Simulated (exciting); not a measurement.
System: zincblende InP, space group F-43m, 2 atoms in the primitive cell; cubic a = 5.861 Å. Run without spin-orbit coupling: LDA, all-electron LAPW+lo, shipped species files, valence relativity iora*, 8×8×8 k mesh, Fermi-Dirac smearing of 0.05 eV (exciting). Run with it: LDA, all-electron LAPW+lo, shipped species files, valence relativity iora*, 6×6×6 k mesh, Fermi-Dirac smearing of 0.05 eV (exciting sodium). Neither carries moments.

Without spin-orbit coupling the direct gap is 0.48 eV at Γ.

Question: What does spin-orbit coupling change near the gap?

Answer: The threefold valence top at Γ (six states with spin) splits into a fourfold level on top and a twofold one 0.10 eV below it, the split-off level. The vertical gap goes from 0.48 to 0.44 eV at Γ. A third of the splitting is 0.03 eV, which accounts for the change at Γ: the fourfold level rises by about that much.

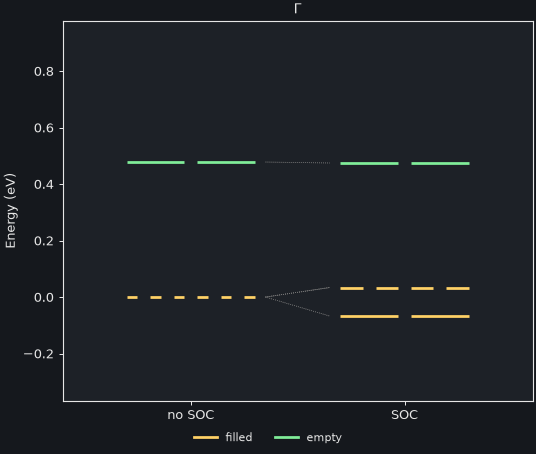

Levels at Γ, each bar one state with spin counted. Zero is the valence top without spin-orbit coupling, and the two sets are aligned on the mean of the six top valence states at Γ.

LDA, GGA and most meta-GGA functionals understate gaps.

Wall-clock times with 2 atoms in the input: LDA band structure, 2.4 min; LDA band structure with spin-orbit coupling, 2.8 min. They ran on one thread of Arm Neoverse V1. Launch command: `OMP_NUM_THREADS=1 exciting_smp`. This isn't a like-for-like benchmark. The hosts were shared with other jobs.
